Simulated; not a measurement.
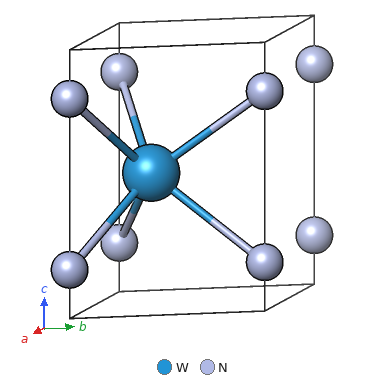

System: WN₂, space group P-6m2 (No. 187). The picture shows the conventional cell.

Structure:
```
W N
1.0
     2.91641    0.00000    0.00000
    -1.45821    2.52569    0.00000
     0.00000    0.00000    3.90111
W N
1 2
Direct
  0.66667 0.33333 0.50000
  0.00000 0.00000 0.81825
  0.00000 0.00000 0.18175
```

How it was computed, with an electronic-structure code: volume and cell lengths of one structure relaxed by several density functionals; plane waves with PAW datasets, Γ-centred k mesh. All runs: no spin polarisation.

- occupations: Gaussian
- smearing width: 0.02 eV

The space group named is that of the starting cell.

Predict the volume by functional. The cases: PBE+D3(BJ); LDA; PBE.

LDA gives 9.246 Å³/atom, PBE+D3(BJ) 9.505 Å³/atom and PBE 9.665 Å³/atom. The gap on the k mesh, in eV, is 1.131 for PBE+D3(BJ), 1.259 for LDA and 1.107 for PBE.

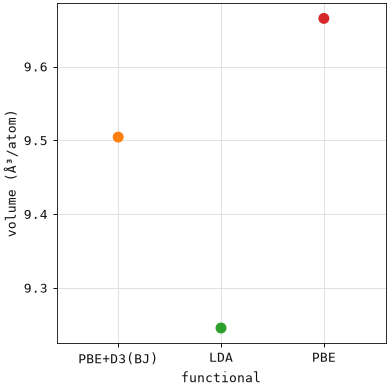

Wall time of the runs with 3 atoms in the input, where recorded: LDA cell relaxation, 61 s; PBE+D3(BJ) cell relaxation, 66 s; PBE cell relaxation, 70 s. They ran on one thread of Intel Xeon at 2.5 GHz (Skylake/Cascade Lake). Each time covers all that its run computed. The hosts were shared, and the program was a development build.
